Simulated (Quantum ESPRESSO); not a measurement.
## Electronic-structure run, with input and output: Cl (part 2 of 3)

Cl (Cmce, 4 atoms in the cell); Kohn-Sham DFT of a periodic cell, r2SCAN, SG15 PBE 1.2, no spin polarisation (Quantum ESPRESSO 7.5); cutoff 789.13 eV, 7×7×4 k-mesh, fermi-dirac of 0.05 eV. The structure derives from an entry of the Crystallography Open Database.

Geometry of the input (Å; fractional positions):
```
3.1450  -2.2500  0.0000
3.1450  2.2500  0.0000
0.0000  0.0000  8.2100
Cl 0.3700  0.6300  0.4000
Cl 0.1300  0.8700  0.9000
Cl 0.6300  0.3700  0.6000
Cl 0.8700  0.1300  0.1000
```

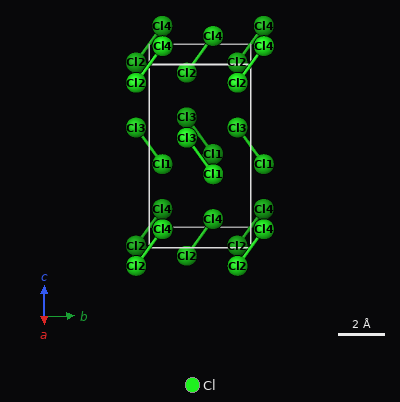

Figure 1. The structure as given in the input (ball-and-stick view of the cell 2 times as large as that of the calculation, set on its symmetry axes, seen at an oblique angle; atoms are numbered from 1 in the order of the input).

**What the program printed, continued**
```
     iteration #  3     ecut=    58.00 Ry     beta= 0.50
     Davidson diagonalization with overlap
     ethr =  8.36E-04,  avg # of iterations =  1.2

     total energy              =    -120.83759018 Ry
     estimated scf accuracy    <       0.00124807 Ry

     iteration #  4     ecut=    58.00 Ry     beta= 0.50
     Davidson diagonalization with overlap
     ethr =  4.46E-06,  avg # of iterations = 10.6

     total energy              =    -120.83890975 Ry
     estimated scf accuracy    <       0.00057700 Ry

     iteration #  5     ecut=    58.00 Ry     beta= 0.50
     Davidson diagonalization with overlap
     ethr =  2.06E-06,  avg # of iterations =  2.0

     total energy              =    -120.83900891 Ry
     estimated scf accuracy    <       0.00010294 Ry

     iteration #  6     ecut=    58.00 Ry     beta= 0.50
     Davidson diagonalization with overlap
     ethr =  3.68E-07,  avg # of iterations =  1.0

     total energy              =    -120.83902358 Ry
     estimated scf accuracy    <       0.00000830 Ry

     iteration #  7     ecut=    58.00 Ry     beta= 0.50
     Davidson diagonalization with overlap
     ethr =  2.96E-08,  avg # of iterations =  2.0

     total energy              =    -120.83902940 Ry
     estimated scf accuracy    <       0.00000224 Ry

     iteration #  8     ecut=    58.00 Ry     beta= 0.50
     Davidson diagonalization with overlap
     ethr =  7.99E-09,  avg # of iterations =  2.0

     total energy              =    -120.83903024 Ry
     estimated scf accuracy    <       0.00000092 Ry

     iteration #  9     ecut=    58.00 Ry     beta= 0.50
     Davidson diagonalization with overlap
     ethr =  3.27E-09,  avg # of iterations =  2.0

     total energy              =    -120.83903051 Ry
     estimated scf accuracy    <       0.00000011 Ry

     iteration # 10     ecut=    58.00 Ry     beta= 0.50
     Davidson diagonalization with overlap
     ethr =  3.82E-10,  avg # of iterations =  2.0

     End of self-consistent calculation

          k = 0.0000 0.0000 0.0000 (  5845 PWs)   bands (ev):

   -17.4301 -17.2238 -13.3245 -12.7858  -5.4942  -4.6911  -2.7265  -2.6054
    -2.2597  -2.2504  -0.7220  -0.4210  -0.1663  -0.0740   2.7973   3.3932
     7.4985   8.2537   9.5611  10.7643  11.0385

          k = 0.0000 0.0000 0.1289 (  5828 PWs)   bands (ev):

   -17.4021 -17.2565 -13.2461 -12.8656  -5.3935  -4.8355  -2.6394  -2.5705
    -2.2584  -2.2518  -0.7243  -0.5060  -0.1529  -0.0877   2.8437   3.2609
     7.7082   8.2804   9.8215  10.6752  11.0190

          k = 0.0000 0.0000-0.2578 (  5850 PWs)   bands (ev):

   -17.3316 -17.3315 -13.0566 -13.0565  -5.1343  -5.1342  -2.5446  -2.5446
    -2.2552  -2.2551  -0.6606  -0.6606  -0.1205  -0.1204   3.0113   3.0113
     8.1058   8.1059  10.3732  10.3733  11.0465

          k = 0.0961 0.1344 0.0000 (  5844 PWs)   bands (ev):

   -17.3938 -17.2064 -13.3014 -12.8191  -5.4893  -4.7349  -2.8469  -2.8177
    -2.3739  -2.3701  -0.5775  -0.3382  -0.2029  -0.1162   2.7984   3.3679
     7.9020   8.4875   9.9174  10.5767  10.9150

          k = 0.0961 0.1344 0.1289 (  5838 PWs)   bands (ev):

   -17.3682 -17.2359 -13.2311 -12.8905  -5.3933  -4.8663  -2.8413  -2.7418
    -2.3718  -2.3642  -0.5986  -0.4001  -0.1838  -0.1237   2.8650   3.2709
     8.0219   8.5083  10.1097  10.5417  11.0559

          k = 0.0961 0.1344-0.2578 (  5840 PWs)   bands (ev):

   -17.3040 -17.3039 -13.0614 -13.0613  -5.1464  -5.1464  -2.7539  -2.7538
    -2.3632  -2.3631  -0.5383  -0.5383  -0.1495  -0.1494   3.0527   3.0527
     8.3256   8.3257  10.4726  10.4727  11.1643

          k = 0.0961 0.1344-0.1289 (  5838 PWs)   bands (ev):

   -17.3682 -17.2359 -13.2311 -12.8905  -5.3933  -4.8663  -2.8412  -2.7418
    -2.3718  -2.3642  -0.5986  -0.4000  -0.1838  -0.1237   2.8650   3.2709
     8.0220   8.5083  10.1097  10.5417  11.0559

          k = 0.1923 0.2688 0.0000 (  5846 PWs)   bands (ev):

   -17.3046 -17.1723 -13.2379 -12.9095  -5.4566  -4.8788  -3.2536  -3.1503
    -2.5038  -2.4858  -0.4145  -0.3437  -0.2757  -0.1629   2.9113   3.3146
     8.7523   9.0937  10.0540  10.0897  11.1452

          k = 0.1923 0.2688 0.1289 (  5853 PWs)   bands (ev):

   -17.2861 -17.1926 -13.1901 -12.9581  -5.3705  -4.9540  -3.3081  -3.1423
    -2.5021  -2.4753  -0.4596  -0.3401  -0.1973  -0.1603   2.9607   3.2535
     8.7648   9.0690  10.1153  10.2745  11.1434

          k = 0.1923 0.2688-0.2578 (  5844 PWs)   bands (ev):

   -17.2403 -17.2402 -13.0746 -13.0744  -5.1591  -5.1590  -3.2466  -3.2465
    -2.4852  -2.4852  -0.3926  -0.3926  -0.1641  -0.1640   3.1020   3.1020
     8.9024   8.9025  10.3354  10.3355  11.3028

          k = 0.1923 0.2688-0.1289 (  5853 PWs)   bands (ev):

   -17.2861 -17.1926 -13.1901 -12.9581  -5.3705  -4.9540  -3.3080  -3.1423
    -2.5020  -2.4754  -0.4596  -0.3401  -0.1973  -0.1602   2.9607   3.2535
     8.7649   9.0689  10.1153  10.2746  11.1434

          k = 0.2884 0.4032 0.0000 (  5828 PWs)   bands (ev):

   -17.2115 -17.1634 -13.1442 -13.0287  -5.3416  -5.1179  -3.4828  -3.4155
    -2.5504  -2.5424  -0.4988  -0.4952  -0.1915  -0.1441   3.1076   3.2446
     9.0376   9.1048  10.4506  10.6598  11.5147

          k = 0.2884 0.4032 0.1289 (  5843 PWs)   bands (ev):

   -17.2045 -17.1705 -13.1279 -13.0463  -5.2743  -5.1043  -3.5808  -3.4892
    -2.5620  -2.5459  -0.4824  -0.4490  -0.1294  -0.0819   3.0846   3.1904
     9.1229   9.1873  10.4061  10.7759  11.1108

          k = 0.2884 0.4032-0.2578 (  5864 PWs)   bands (ev):

   -17.1876 -17.1875 -13.0877 -13.0876  -5.1467  -5.1466  -3.6215  -3.6215
    -2.5606  -2.5605  -0.4418  -0.4417  -0.0375  -0.0375   3.0977   3.0977
     9.2481   9.2482  10.5595  10.5596  11.1805

          k = 0.2884 0.4032-0.1289 (  5843 PWs)   bands (ev):

   -17.2045 -17.1705 -13.1279 -13.0463  -5.2743  -5.1043  -3.5808  -3.4892
    -2.5620  -2.5460  -0.4825  -0.4489  -0.1295  -0.0819   3.0846   3.1904
     9.1230   9.1872  10.4061  10.7759  11.1108

          k = 0.0961-0.1344 0.0000 (  5844 PWs)   bands (ev):

   -17.3938 -17.2064 -13.3014 -12.8191  -5.4893  -4.7349  -2.8469  -2.8177
    -2.3739  -2.3701  -0.5775  -0.3382  -0.2029  -0.1162   2.7984   3.3679
     7.9020   8.4875   9.9174  10.5767  10.9150

          k = 0.0961-0.1344 0.1289 (  5838 PWs)   bands (ev):

   -17.3682 -17.2359 -13.2311 -12.8905  -5.3933  -4.8663  -2.8412  -2.7418
    -2.3718  -2.3642  -0.5986  -0.4000  -0.1838  -0.1237   2.8650   3.2709
     8.0220   8.5083  10.1097  10.5417  11.0560

          k = 0.0961-0.1344-0.2578 (  5840 PWs)   bands (ev):

   -17.3040 -17.3039 -13.0614 -13.0613  -5.1464  -5.1464  -2.7539  -2.7538
    -2.3632  -2.3631  -0.5383  -0.5383  -0.1495  -0.1494   3.0527   3.0527
     8.3256   8.3257  10.4726  10.4727  11.1643

          k = 0.0961-0.1344-0.1289 (  5838 PWs)   bands (ev):

   -17.3682 -17.2359 -13.2311 -12.8905  -5.3933  -4.8663  -2.8413  -2.7418
    -2.3718  -2.3642  -0.5986  -0.4001  -0.1838  -0.1237   2.8650   3.2709
     8.0219   8.5083  10.1097  10.5417  11.0558

          k = 0.1923-0.0000 0.0000 (  5827 PWs)   bands (ev):

   -17.3876 -17.1919 -13.2937 -12.7910  -5.4697  -4.7296  -2.7959  -2.6924
    -2.6158  -2.5524  -0.6901  -0.4025  -0.2112  -0.1339   2.8398   3.3321
     8.1141   8.6813   9.6965  10.5485  11.4969

          k = 0.1923-0.0000 0.1289 (  5843 PWs)   bands (ev):

   -17.3609 -17.2228 -13.2204 -12.8653  -5.3784  -4.8644  -2.7209  -2.6652
    -2.5954  -2.5508  -0.7165  -0.5063  -0.1802  -0.1258   2.8780   3.2250
     8.2894   8.7335   9.9599  10.5330  11.4142

          k = 0.1923-0.0000-0.2578 (  5832 PWs)   bands (ev):

   -17.2940 -17.2938 -13.0434 -13.0433  -5.1411  -5.1410  -2.6529  -2.6528
    -2.5514  -2.5514  -0.6738  -0.6737  -0.1380  -0.1379   3.0182   3.0182
     8.6175   8.6176  10.4488  10.4489  11.5237

          k = 0.1923-0.0000-0.1289 (  5843 PWs)   bands (ev):

   -17.3609 -17.2228 -13.2204 -12.8653  -5.3784  -4.8644  -2.7209  -2.6652
    -2.5954  -2.5508  -0.7165  -0.5063  -0.1802  -0.1258   2.8780   3.2250
     8.2894   8.7335   9.9599  10.5330  11.4144

          k = 0.2884 0.1344 0.0000 (  5846 PWs)   bands (ev):

   -17.3224 -17.1551 -13.2489 -12.8318  -5.4423  -4.8053  -3.1146  -3.1130
    -2.7408  -2.5815  -0.6116  -0.4060  -0.3070  -0.1471   2.8731   3.2670
     8.8788   9.1869  10.0126  10.1574  11.0151

          k = 0.2884 0.1344 0.1289 (  5838 PWs)   bands (ev):

   -17.2993 -17.1811 -13.1879 -12.8933  -5.3619  -4.9152  -3.1379  -3.0704
    -2.6764  -2.5868  -0.6702  -0.4314  -0.2918  -0.1379   2.9149   3.1975
     8.9583   9.2928  10.1681  10.1960  11.1483

          k = 0.2884 0.1344-0.2578 (  5836 PWs)   bands (ev):

   -17.2418 -17.2417 -13.0409 -13.0407  -5.1530  -5.1529  -3.0906  -3.0906
    -2.6077  -2.6076  -0.6107  -0.6106  -0.1837  -0.1836   3.0423   3.0423
     9.1978   9.1978  10.3703  10.3704  11.2961

          k = 0.2884 0.1344-0.1289 (  5838 PWs)   bands (ev):

   -17.2993 -17.1812 -13.1879 -12.8933  -5.3619  -4.9152  -3.1378  -3.0705
    -2.6764  -2.5868  -0.6703  -0.4314  -0.2918  -0.1379   2.9149   3.1975
     8.9583   9.2927  10.1680  10.1961  11.1484

          k = 0.3846 0.2688 0.0000 (  5846 PWs)   bands (ev):

   -17.2364 -17.1318 -13.1816 -12.9339  -5.3806  -4.9782  -3.4392  -3.4178
    -2.7933  -2.6268  -0.5803  -0.5246  -0.1964  -0.1566   2.9714   3.2189
     9.2010   9.7444   9.9056  10.4647  11.6759

          k = 0.3846 0.2688 0.1289 (  5837 PWs)   bands (ev):

   -17.2216 -17.1477 -13.1456 -12.9705  -5.3130  -5.0166  -3.5150  -3.4138
    -2.7625  -2.6555  -0.6203  -0.3895  -0.2735  -0.1106   2.9926   3.1751
     9.3017   9.7617  10.1060  10.3933  11.2413

          k = 0.3846 0.2688-0.2578 (  5842 PWs)   bands (ev):

   -17.1853 -17.1852 -13.0584 -13.0582  -5.1522  -5.1522  -3.4939  -3.4938
    -2.7149  -2.7148  -0.4961  -0.4960  -0.1670  -0.1670   3.0732   3.0732
     9.5755   9.5756  10.3783  10.3784  11.0855

          k = 0.3846 0.2688-0.1289 (  5837 PWs)   bands (ev):

   -17.2216 -17.1477 -13.1456 -12.9705  -5.3129  -5.0166  -3.5150  -3.4139
    -2.7624  -2.6555  -0.6203  -0.3895  -0.2736  -0.1105   2.9926   3.1751
     9.3017   9.7617  10.1061  10.3933  11.2413

          k =-0.1923-0.5376 0.0000 (  5840 PWs)   bands (ev):

   -17.1773 -17.1590 -13.0982 -13.0619  -5.2326  -5.2167  -3.4741  -3.4158
    -2.8402  -2.6730  -0.6129  -0.4812  -0.1640  -0.1106   3.1450   3.1778
     9.1995   9.6989  10.1988  11.4360  11.5630

          k =-0.1923-0.5376 0.1289 (  5843 PWs)   bands (ev):

   -17.1746 -17.1616 -13.0934 -13.0678  -5.1956  -5.1705  -3.5433  -3.5032
    -2.8436  -2.7179  -0.5626  -0.3718  -0.1682  -0.0651   3.1092   3.1397
     9.3108   9.7061  10.3600  11.2623  11.2865

          k =-0.1923-0.5376-0.2578 (  5858 PWs)   bands (ev):

   -17.1681 -17.1680 -13.0813 -13.0811  -5.1381  -5.1381  -3.6052  -3.6052
    -2.8013  -2.8012  -0.4216  -0.4215  -0.0637  -0.0637   3.0863   3.0863
     9.5643   9.5644  10.8430  10.8435  11.1323

          k =-0.1923-0.5376-0.1289 (  5843 PWs)   bands (ev):

   -17.1746 -17.1616 -13.0934 -13.0678  -5.1956  -5.1706  -3.5432  -3.5032
    -2.8436  -2.7179  -0.5626  -0.3717  -0.1682  -0.0650   3.1092   3.1397
     9.3108   9.7061  10.3600  11.2624  11.2866

          k =-0.0961-0.4032 0.0000 (  5852 PWs)   bands (ev):

   -17.2395 -17.1680 -13.1787 -12.9995  -5.3992  -5.0193  -3.2770  -3.1782
    -2.8301  -2.6448  -0.4864  -0.3610  -0.2129  -0.0848   3.0449   3.2911
     9.2319   9.4537  10.3382  10.4242  11.6081

          k =-0.0961-0.4032 0.1289 (  5842 PWs)   bands (ev):

   -17.2292 -17.1787 -13.1530 -13.0263  -5.3189  -5.0378  -3.3627  -3.2384
    -2.8216  -2.6795  -0.4285  -0.2997  -0.1182  -0.1162   3.0468   3.2297
     9.2322   9.4184  10.2413  10.7502  11.4767

          k =-0.0961-0.4032-0.2578 (  5848 PWs)   bands (ev):

   -17.2042 -17.2041 -13.0903 -13.0902  -5.1476  -5.1475  -3.3744  -3.3743
    -2.7608  -2.7607  -0.3090  -0.3090  -0.0826  -0.0825   3.1078   3.1078
     9.2870   9.2871  10.6371  10.6372  11.3350

          k =-0.0961-0.4032-0.1289 (  5842 PWs)   bands (ev):

   -17.2292 -17.1787 -13.1530 -13.0263  -5.3189  -5.0378  -3.3628  -3.2384
    -2.8216  -2.6795  -0.4285  -0.2997  -0.1183  -0.1162   3.0468   3.2297
     9.2322   9.4184  10.2413  10.7501  11.4755

          k =-0.0000-0.2688 0.0000 (  5841 PWs)   bands (ev):

   -17.3347 -17.1904 -13.2622 -12.8980  -5.4798  -4.8329  -3.0139  -2.9692
    -2.6152  -2.4715  -0.3506  -0.3216  -0.2691  -0.0765   2.8508   3.3585
     8.3893   8.9228  10.2507  10.7631  10.8368

          k =-0.0000-0.2688 0.1289 (  5830 PWs)   bands (ev):

   -17.3146 -17.2127 -13.2093 -12.9519  -5.3867  -4.9244  -3.0861  -2.9193
    -2.5955  -2.4941  -0.3832  -0.2849  -0.2072  -0.1118   2.9221   3.2884
     8.4093   8.8327  10.4183  10.7713  11.0729

          k =-0.0000-0.2688-0.2578 (  5860 PWs)   bands (ev):

   -17.2648 -17.2647 -13.0811 -13.0810  -5.1565  -5.1564  -3.0154  -3.0153
    -2.5463  -2.5462  -0.2784  -0.2783  -0.1976  -0.1976   3.1065   3.1065
     8.5799   8.5800  10.8441  10.8442  11.0602

          k =-0.0000-0.2688-0.1289 (  5830 PWs)   bands (ev):

   -17.3146 -17.2127 -13.2093 -12.9519  -5.3867  -4.9244  -3.0861  -2.9193
    -2.5955  -2.4941  -0.3832  -0.2849  -0.2073  -0.1118   2.9221   3.2885
     8.4092   8.8327  10.4183  10.7712  11.0733

          k = 0.1923-0.2688 0.0000 (  5846 PWs)   bands (ev):

   -17.3046 -17.1723 -13.2379 -12.9095  -5.4566  -4.8788  -3.2536  -3.1503
    -2.5038  -2.4858  -0.4145  -0.3437  -0.2757  -0.1629   2.9113   3.3146
     8.7523   9.0937  10.0540  10.0897  11.1452

          k = 0.1923-0.2688 0.1289 (  5853 PWs)   bands (ev):

   -17.2861 -17.1926 -13.1901 -12.9581  -5.3705  -4.9540  -3.3080  -3.1423
    -2.5020  -2.4754  -0.4596  -0.3401  -0.1973  -0.1602   2.9607   3.2535
     8.7649   9.0689  10.1153  10.2746  11.1434

          k = 0.1923-0.2688-0.2578 (  5844 PWs)   bands (ev):

   -17.2403 -17.2402 -13.0746 -13.0744  -5.1591  -5.1590  -3.2466  -3.2465
    -2.4852  -2.4852  -0.3926  -0.3926  -0.1641  -0.1640   3.1020   3.1020
     8.9024   8.9025  10.3354  10.3355  11.3028

          k = 0.1923-0.2688-0.1289 (  5853 PWs)   bands (ev):

   -17.2861 -17.1926 -13.1901 -12.9581  -5.3705  -4.9540  -3.3081  -3.1423
    -2.5021  -2.4753  -0.4596  -0.3401  -0.1973  -0.1603   2.9607   3.2535
     8.7648   9.0690  10.1153  10.2745  11.1434

          k = 0.2884-0.1344 0.0000 (  5846 PWs)   bands (ev):

   -17.3224 -17.1551 -13.2489 -12.8318  -5.4423  -4.8053  -3.1146  -3.1130
    -2.7408  -2.5815  -0.6116  -0.4060  -0.3070  -0.1471   2.8731   3.2670
     8.8788   9.1869  10.0126  10.1574  11.0150

          k = 0.2884-0.1344 0.1289 (  5838 PWs)   bands (ev):

   -17.2993 -17.1812 -13.1879 -12.8933  -5.3619  -4.9152  -3.1378  -3.0705
    -2.6764  -2.5868  -0.6703  -0.4314  -0.2918  -0.1379   2.9149   3.1975
     8.9583   9.2927  10.1680  10.1961  11.1484

          k = 0.2884-0.1344-0.2578 (  5836 PWs)   bands (ev):

   -17.2418 -17.2417 -13.0409 -13.0407  -5.1530  -5.1529  -3.0906  -3.0906
    -2.6077  -2.6076  -0.6107  -0.6106  -0.1837  -0.1836   3.0423   3.0423
     9.1978   9.1978  10.3703  10.3704  11.2961

          k = 0.2884-0.1344-0.1289 (  5838 PWs)   bands (ev):

   -17.2993 -17.1811 -13.1879 -12.8933  -5.3619  -4.9152  -3.1379  -3.0704
    -2.6764  -2.5868  -0.6702  -0.4314  -0.2918  -0.1379   2.9149   3.1975
     8.9583   9.2928  10.1681  10.1960  11.1483

          k = 0.3846-0.0000 0.0000 (  5854 PWs)   bands (ev):

   -17.2897 -17.1191 -13.2238 -12.8032  -5.4019  -4.8139  -3.3409  -3.0670
    -2.9003  -2.8668  -0.7652  -0.5794  -0.3910  -0.0710   2.8879   3.2000
     9.3055   9.5194   9.7928  10.5723  10.6925

          k = 0.3846-0.0000 0.1289 (  5852 PWs)   bands (ev):
```

The r2SCAN band structure behind this (4 atoms in its input) took 8.1 min of wall time on 2 MPI ranks of Intel Xeon Platinum 8488C (Sapphire Rapids). The host was shared with other jobs.
